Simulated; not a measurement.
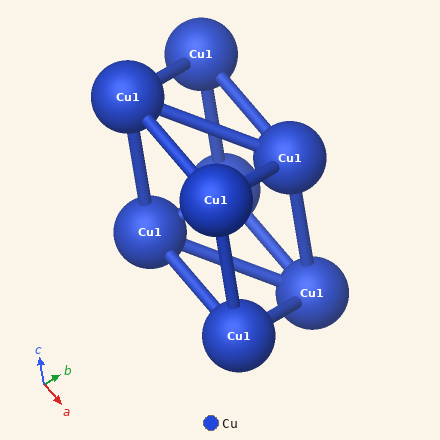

The system is Cu (I4/mmm, No. 139; 1 atom in the cell); the picture shows the reference structure. 
- The energy is mapped over the lattice constants a and c of the conventional cell.
- First axis: lattice constant a (and b). Second axis: lattice constant c.
- Nothing is relaxed (symmetry fixes all fractional coordinates).
- The scan uses a 7 × 7 grid.
- Points are written as (first, second).
- Energies are in meV/atom, from the lowest grid point.
- These are results of DFT PBE, scalar-relativistic, plane waves, PAW, not measurements. Settings: cutoff 520 eV, k-mesh 22×22×22, gaussian smearing 0.15 eV, no spin polarisation.

Its coordinates:

```
CELL_PARAMETERS angstrom
-1.47326 1.47326 1.38198
1.47326 -1.47326 1.38198
1.47326 1.47326 -1.38198
ATOMIC_POSITIONS crystal
Cu 0.00000 0.00000 0.00000
```

Range: lattice constant a (and b) from 2.799 to 3.094 Å; lattice constant c from 2.626 to 2.902 Å.

Predict the map.

The lowest grid point is at (2.947 Å, 2.764 Å). Other grid points that lie below all their computed neighbours, which need not make them true minima: (2.897 Å, 2.856 Å) (0.8 meV/atom higher); (2.996 Å, 2.672 Å) (1.6 meV/atom higher). The highest grid point, (2.799 Å, 2.626 Å), lies 145 meV/atom above the lowest.

| lattice constant c ↓, lattice constant a (and b) → | 2.799 | 2.848 | 2.897 | 2.947 | 2.996 | 3.045 | 3.094 |
| --- | --- | --- | --- | --- | --- | --- | --- |
| 2.902 | 16 | 3 | 2 | 13 | 33 | 61 | 95 |
| 2.856 | 28 | 7 | 1 | 6 | 21 | 45 | 77 |
| 2.810 | 42 | 15 | 2 | 2 | 12 | 32 | 60 |
| 2.764 | 61 | 26 | 6 | 0 | 5 | 21 | 44 |
| 2.718 | 84 | 41 | 14 | 2 | 2 | 12 | 32 |
| 2.672 | 111 | 60 | 26 | 7 | 2 | 7 | 22 |
| 2.626 | 145 | 85 | 43 | 17 | 5 | 5 | 16 |

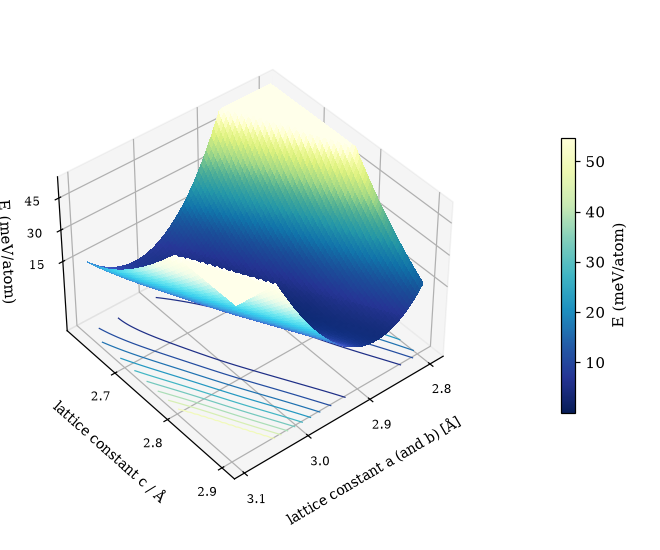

In the figure: a relief with its contours projected below, the highest walls cut off. Between grid points the surface is interpolated.

The whole map (49 points run) took 10 min on 1 thread of Arm Neoverse V1 (shared host).

PAW datasets: the set soft_1.
